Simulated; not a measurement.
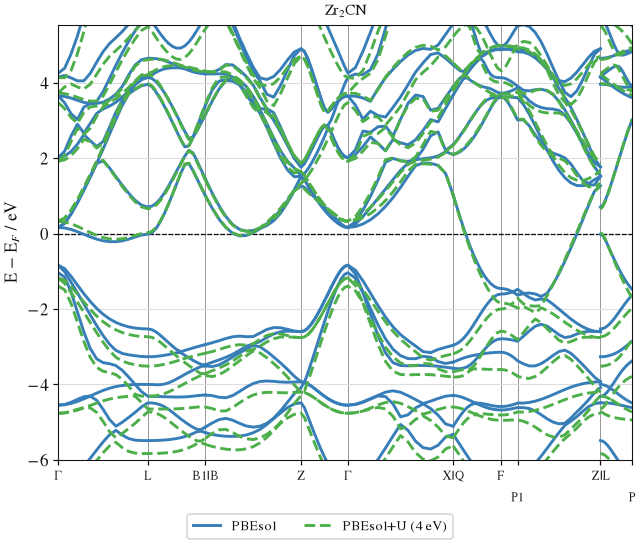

Band structures of Zr2CN, space group R-3m (No. 166), 4 atoms in the primitive cell (a = 3.290 Å, c = 16.118 Å (hexagonal axes)), by two methods on the same cell. Each is counted from its own Fermi level.

**How do the methods compare?**

Both give a metal. Levels within 1 eV of the Fermi level in either run differ by 0.09 eV on average and by 0.34 eV at most (at Γ). Filled levels 1 to 5 eV under it lie 0.25 eV deeper on average in PBEsol+U (4 eV) than in PBEsol.

Settings. PBEsol: built-in PAW, no spin polarisation, no spin-orbit coupling, 9×9×9 k mesh, 420 eV cutoff, Fermi-Dirac smearing of 0.05 eV. PBEsol+U (4 eV): Zr d U = 4 eV, built-in PAW, no spin polarisation, no spin-orbit coupling, 9×9×9 k mesh, 420 eV cutoff, Fermi-Dirac smearing of 0.05 eV.

In reduced coordinates of the cell that was run, L is (0.5, 0, 0), B1 is (0.5, 0.187, −0.187), B is (0.813, 0.5, 0.187), Z is (0.5, 0.5, 0.5), X is (0.344, 0, −0.344), Q is (0.656, 0.344, 0), F is (0.5, 0.5, 0), P1 is (0.656, 0.656, 0.187) and P is (0.813, 0.344, 0.344). Bands are joined in order of energy. The cell is at −6 GPa in PBEsol and −1 GPa in PBEsol+U (4 eV). The PAW data sets were made with another functional. The k mesh is thin for a metal, so its Fermi level is uncertain. The cell comes from a database of computed structures, and whether it is the stable form of this composition wasn't checked. U without spin polarisation on a metal has little footing.

Wall-clock times with 4 atoms in the input: PBEsol band structure, 3 s; PBEsol+U band structure, 4.3 s. They ran on 2 threads of Intel Xeon 6975P-C (Granite Rapids). Launch command: `dft run input.yaml --threads 2 --pin off --max-ram 5632MiB --backend cpu --events-out ev --progress --plain --runs-dir out`. Each time covers all that its run computed. The hosts were shared with other jobs. The program was a development build.
